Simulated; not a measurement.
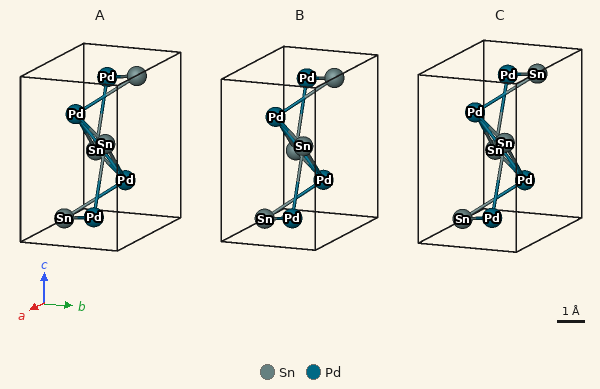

3 geometries from one relaxation of a crystal of SnPd (set up in Pnma), in shuffled order. The picture is a ball-and-stick view of the cell of the calculation, seen slightly off an axis.

These are results of DFT PBE, scalar-relativistic, plane waves, PAW, not measurements. Settings: plane-wave cutoff 420 eV; k-point mesh 6 × 10 × 6; occupations gaussian; smearing width 0.1 eV; no spin polarisation; cell and atoms relaxed; force threshold 0.005 eV/Å; at most 80 steps.

Order the frames from highest to lowest energy.

B, C, A. They are steps 0, 1, 7, at +31.3 meV per atom, +26.1 meV per atom relative to the last. The largest moves relative to the cell, 0.063 Å, are those of Sn atoms. By element the largest moves are Sn 0.063 Å, Pd 0.046 Å. The volume changes by +6.5 %, with a 6.130 → 6.218 Å (+1.4 %), b 3.870 → 3.990 Å (+3.1 %), c 6.320 → 6.438 Å (+1.9 %). Some distances before and after: Pd–Pd 3.007 → 3.142 Å, Pd–Sn 2.631 → 2.697 Å, Pd–Sn 2.676 → 2.738 Å, Pd–Sn 2.793 → 2.847 Å. Among the angles between lasting bonds that change: Pd–Sn–Pd 88.3° → 91.2°, Pd–Sn–Pd 109.3° → 106.8°, Pd–Sn–Pd 67.5° → 69.8°. The space group stays Pnma (No. 62). After 6 accepted moves (7 points after the start) the energy has fallen by 31.3 meV per atom. Largest force component: 0.27 eV/Å at the start, 0.00019 eV/Å at the end. Pressure: 7.53 GPa at the start and −0.02 GPa at the end. The SCF was repeated once at an unchanged geometry on a basis and grid sized afresh for the cell, which shifted the energy by 0.6 meV per atom at most.

Timing: a run of the PBE cell relaxation behind this (8 atoms in its input) took 6 min (wall time) on 2 threads of Arm Neoverse V1, with a peak memory of 1 GiB. Command: `dft run input.yaml --threads 2 --pin off --max-ram 5120MiB --backend cpu --events-out ev --progress --plain --runs-dir out`. The host was shared, and the program was a development build.
